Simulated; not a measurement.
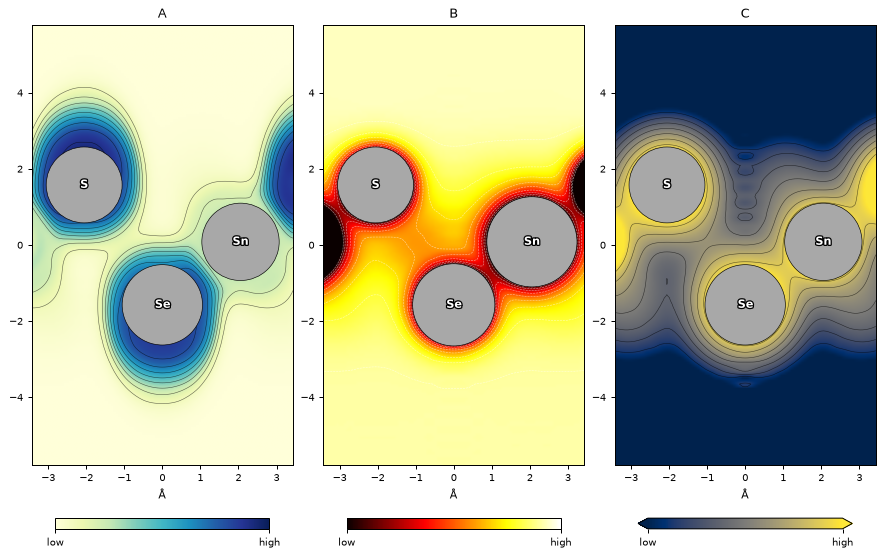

SnSeS (slab): 3 fields on the (110) plane of the calculation cell, a cut from vacuum to vacuum, with unlabelled colour scales. Grey discs cover the atomic cores.

Not relaxed (largest force component 0.4 eV/Å).

Computed with an electronic-structure code, DFT PBE+D3(BJ), scalar-relativistic, plane waves, PAW.

The panels show electron localisation function, electrostatic potential energy of an electron and valence pseudo-density in some order. Assign them.

Answer. Panel A: electron localisation function. Panel B: electrostatic potential energy of an electron (low next to the atoms, rising into the space between them). Panel C: valence pseudo-density. From the grid: Sn–Se (2.64 Å): ρ is about 0.44 e/Å³ halfway; the ELF is about 0.60 at the midpoint.

Timing: the PBE+D3(BJ) single point behind this (3 atoms in its input) took 14 s of wall time on one thread of Arm Neoverse V2, with a peak memory of 0.48 GiB. The host was shared with other jobs. The program was a development build.
